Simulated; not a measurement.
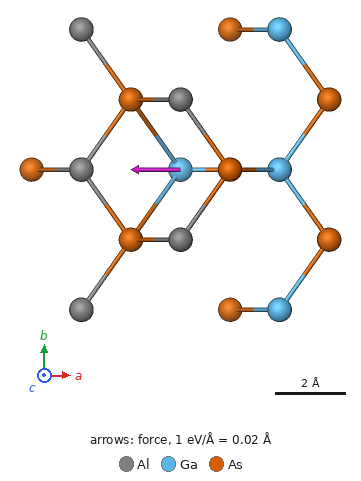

Starting geometry of a defect cell of composition Al$_{4}$Ga$_{3}$As$_{8}$ (cell charge −3) (started half-way along a vacancy jump, in the symmetry of that start) with the computed forces as purple arrows. The picture is a ball-and-stick view of the atoms within 5.8 Å of the atom that moves most (axes of the conventional cell (2 times the calculation's cell)), seen along the c axis. Lengths and directions refer to the drawn axes.

These are results of an electronic-structure code, DFT PBE, scalar-relativistic, plane waves, PAW, not measurements.

Input
```yaml
crystal:
  lattice:
    - [4.05718172, -2.3424149582, 6.6239081406]
    - [0.0, 4.6848299164, 6.6239081406]
    - [-4.05718172, -2.3424149582, 6.6239081406]
  atoms:
    - { symbol: Al, position: [0.9997345872, 0.9997345872, 0.9997345872] }
    - { symbol: Al, position: [0.4997345872, 0.9997345872, 0.4997345872] }
    - { symbol: Al, position: [0.9997345872, 0.4997345872, 0.4997345872] }
    - { symbol: Al, position: [0.4997345872, 0.4997345872, 0.9997345872] }
    - { symbol: Ga, position: [-0.2498338343, 0.5001661657, 0.2501661657] }
    - { symbol: Ga, position: [0.5001661657, 0.0001661657, 0.0001661657] }
    - { symbol: Ga, position: [0.0001661657, 0.0001661657, 0.5001661657] }
    - { symbol: As, position: [0.124638629, 0.124638629, 0.124638629] }
    - { symbol: As, position: [0.624638629, 0.124638629, 0.624638629] }
    - { symbol: As, position: [0.124638629, 0.624638629, 0.624638629] }
    - { symbol: As, position: [0.624638629, 0.624638629, 0.124638629] }
    - { symbol: As, position: [0.6254616181, 0.6254616181, 0.6254616181] }
    - { symbol: As, position: [0.1254616181, 0.6254616181, 0.1254616181] }
    - { symbol: As, position: [0.6254616181, 0.1254616181, 0.1254616181] }
    - { symbol: As, position: [0.1254616181, 0.1254616181, 0.6254616181] }
total_charge: -3
basis:
  ecutwfc: 420
kpoints:
  mp_grid: { grid: [3, 3, 3] }
hamiltonian:
  xc: pbe
scf:
  occupations: { method: gaussian, width: 0.05 }
output:
  forces: true
  stress: true
  eigenvalues: true
  write_density: true
  write_potential: true
  elf: true
  volumetric_format: npy
relax:
  adjacent_minimum: "off"
  f_tol: 0.02
  max_steps: 60
  escape_saddle: false
```

Command:
```bash
dft run input.yaml --threads 4 --pin off --max-ram 9216MiB --backend cpu --events-out ev --progress --plain --runs-dir out
```

Q: Is this structure relaxed? If not, where do the atoms go?

A: It isn't relaxed: the largest force vector, on Ga5, is 72.34 eV/Å. The final displacements follow the starting forces only in part (cosine between the two patterns 0.63). Over 7 accepted moves (8 points after the start) the energy falls by 18.358 eV per cell of the calculation. Largest force component: 59 eV/Å at the start, 0.016 eV/Å at the end. 1 step only repeated the SCF at the same geometry. The largest move is that of Ga5, 0.54 Å along [−1 0 −1]. By element the largest moves are Ga 0.54 Å, As 0.47 Å, Al 0.30 Å. The cell doesn't change. Among the contacts that change: Ga5–As11 1.440 → 2.450 Å, Ga5–As8 3.210 → 2.765 Å, Ga5–As12 3.212 → 2.800 Å, Ga7–As15 2.490 → 2.661 Å. Among the angles between lasting bonds that change: Al3–As10–Ga7 109.7° → 93.0°, As8–Ga6–As9 109.2° → 122.3°, As12–Al4–As13 109.8° → 122.0°.

Limits of the set-up: the periodic images lie only 8.1 Å apart, so the values are limited by the cell's size; the cell is charged, on a uniform background, and energies carry no finite-size correction.

Run time: the PBE relaxation behind this (15 atoms in its input) took 2.1 min of wall time on 4 threads of Arm Neoverse V2, with a peak memory of 1.3 GiB. The host was shared, so the time is rough. The program was a development build.
